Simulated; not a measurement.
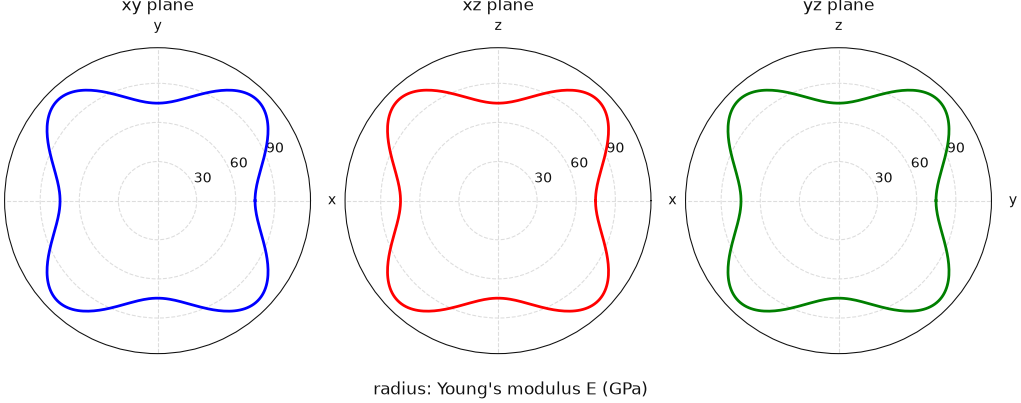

The plot gives the computed Young's modulus as a function of direction in the xy, xz and yz planes.

How it was computed, with an electronic-structure code: plane-wave DFT, no spin polarisation; elastic constants in Voigt order on the axes of the given cell. Level: LDA.

For which of these solids was it computed?
A. AlAs, F-43m (No. 216), 22.7 Å³/atom
B. I, Cmce (No. 64), 42.6 Å³/atom
C. NaCl, Fm-3m (No. 225), 21.8 Å³/atom

Answer. A, AlAs: E along x, y, z: 74.8, 74.8, 74.8 GPa. The others give: NaCl, E along x, y, z: 45.2, 45.2, 45.2 GPa; I, E along x, y, z: 7.9, 6.38, 21.6 GPa.

Timing: 3 timed runs behind this (LDA elastic-constant) took 2 s to 9.8 min of wall time each, on 2 threads of Intel Xeon Platinum 8488C (Sapphire Rapids) or Intel Xeon at 2.5 GHz (Skylake/Cascade Lake). Shared hosts; development build.
